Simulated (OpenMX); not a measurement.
**A series of single points on Sc**

System: Sc (2 atoms in the cell).
Method: Kohn-Sham DFT of a periodic cell, PBE, OpenMX 2013 PBE set, no spin polarisation (OpenMX 3.8.5).

The 7 runs differ only in the geometry, by an even scaling of the cell at fixed fractional positions. The structure derives from an entry of the Crystallography Open Database.

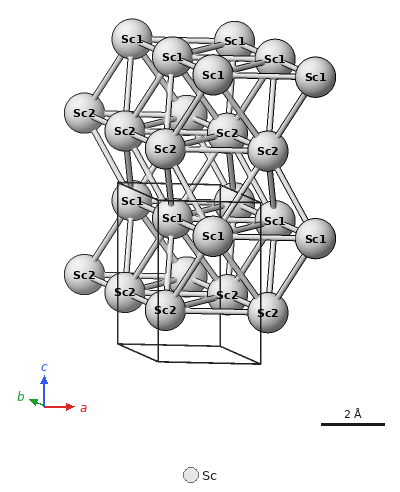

Figure 1. The structure of run 4 (ball-and-stick view of the cell of the calculation, repeated 2 × 3 × 2, seen slightly off an axis; atoms are numbered from 1 in the order of the input). An atom can appear more than once, as a periodic image.

## Input of run 4
```
System.CurrrentDirectory             ./
System.Name                          Sc
DATA.PATH                            ./DFT_DATA13
level.of.stdout                      1
level.of.fileout                     0
Species.Number                       1
<Definition.of.Atomic.Species
  Sc  Sc7.0-s3p3d2f1         Sc_PBE13
Definition.of.Atomic.Species>

Atoms.Number                         2
Atoms.SpeciesAndCoordinates.Unit     FRAC
<Atoms.SpeciesAndCoordinates
    1  Sc    0.6666666667    0.3333333333    0.7500000000   5.500  5.500
    2  Sc    0.3333333333    0.6666666667    0.2500000000   5.500  5.500
Atoms.SpeciesAndCoordinates>

Atoms.UnitVectors.Unit               Ang
<Atoms.UnitVectors
     3.3090000000    0.0000000000    0.0000000000
    -1.6545000000    2.8656780611    0.0000000000
     0.0000000000    0.0000000000    5.2733000000
Atoms.UnitVectors>

scf.XcType                           GGA-PBE
scf.SpinPolarization                 off
scf.ElectronicTemperature            580.226
scf.energycutoff                     400.0
scf.maxIter                          100
scf.EigenvalueSolver                 band
scf.Kgrid                            9 9 5
scf.Mixing.Type                      rmm-diisk
scf.Init.Mixing.Weight               0.05
scf.Min.Mixing.Weight                0.001
scf.Max.Mixing.Weight                0.3
scf.Mixing.History                   25
scf.Mixing.StartPulay                8
scf.criterion                        1.0e-8
scf.stress.tensor                    on
MD.Type                              nomd
Band.dispersion                      on
Band.Nkpath                          9
<Band.kpath
    8   0.000000  0.000000  0.000000    0.500000  0.000000  0.000000  G M
    5   0.500000  0.000000  0.000000    0.333333  0.333333  0.000000  M K
   10   0.333333  0.333333  0.000000    0.000000  0.000000  0.000000  K G
    5   0.000000  0.000000  0.000000    0.000000  0.000000  0.500000  G A
    8   0.000000  0.000000  0.500000    0.500000  0.000000  0.500000  A L
    5   0.500000  0.000000  0.500000    0.333333  0.333333  0.500000  L H
   10   0.333333  0.333333  0.500000    0.000000  0.000000  0.500000  H A
    5   0.500000  0.000000  0.500000    0.500000  0.000000  0.000000  L M
    5   0.333333  0.333333  0.000000    0.333333  0.333333  0.500000  K H
Band.kpath>
```

Command:
```bash
openmx Sc.dat -nt 1 > Sc.std
```

Run 3 has the same physical settings and fractional positions; its lattice vectors (Å) are:
```
   3.286791    0.000000    0.000000
  -1.643396    2.846445    0.000000
   0.000000    0.000000    5.237908
```

## Results, with one run withheld

| run | volume per atom (Å³) | free energy per atom, from the lowest run given (meV) |
| --- | --- | --- |
| 1 | 23.502 | 10.78 |
| 2 | 24.002 | 3.36 |
| 3 | 24.502 | ? |
| 4 | 25.002 | 0.00 |
| 5 | 25.502 | 3.52 |
| 6 | 26.002 | 10.09 |
| 7 | 26.502 | 19.43 |

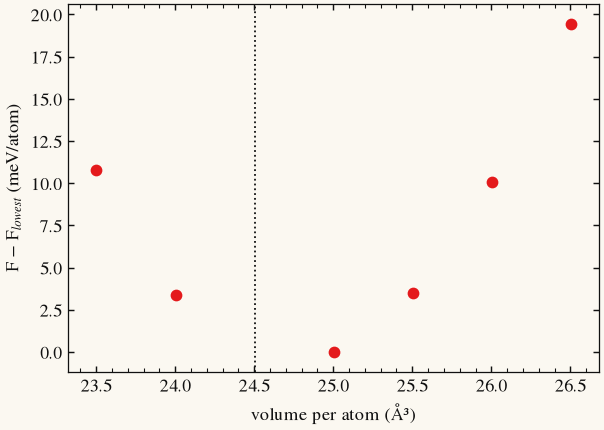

Figure 2. Free energy per atom of the runs given; the dotted line marks run 3.

Fit the runs given and predict run 3.

A cubic polynomial in V^(−2/3) (the Birch–Murnaghan form), fitted to the 6 runs given, misses them by at most 0.02 meV per atom. With x = V^(−2/3) − 0.11681 Å⁻², it reads F = 0.21032 − 1403.7 x + 6.9951e+05 x² − 2.1765e+06 x³ (meV per atom). At run 3 it gives −0.14 meV per atom, and the run itself gives −0.14. The fit has its minimum at 24.728 Å³ per atom, where V d²F/dV² gives 55.4 GPa. Cell shape and fractional positions are held, so this is the stiffness under even scaling; the relaxed bulk modulus wasn't computed.

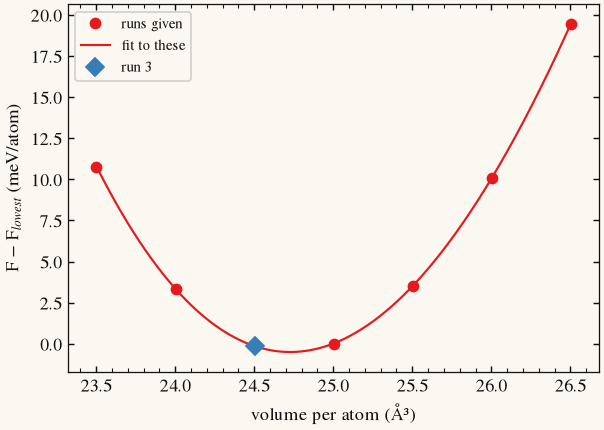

Figure 3. The fit and the withheld run.

## Some lines of the output (run 3)
```
[...]
  Cell_Volume =    330.696218059622 (Bohr^3)
        Total energy (Hartree) at MD = 1
   kloop=0
   kloop=1
   kloop=202
```

Notes: With a small basis of atomic orbitals these values can differ much from converged plane-wave results.

Wall times with 2 atoms in the input: PBE single point (6 runs), 1.8 to 2 min each; PBE band structure, 2 min. They ran on one thread of Arm Neoverse V1. Each time covers all that its run computed. The hosts were shared, so the times are rough.
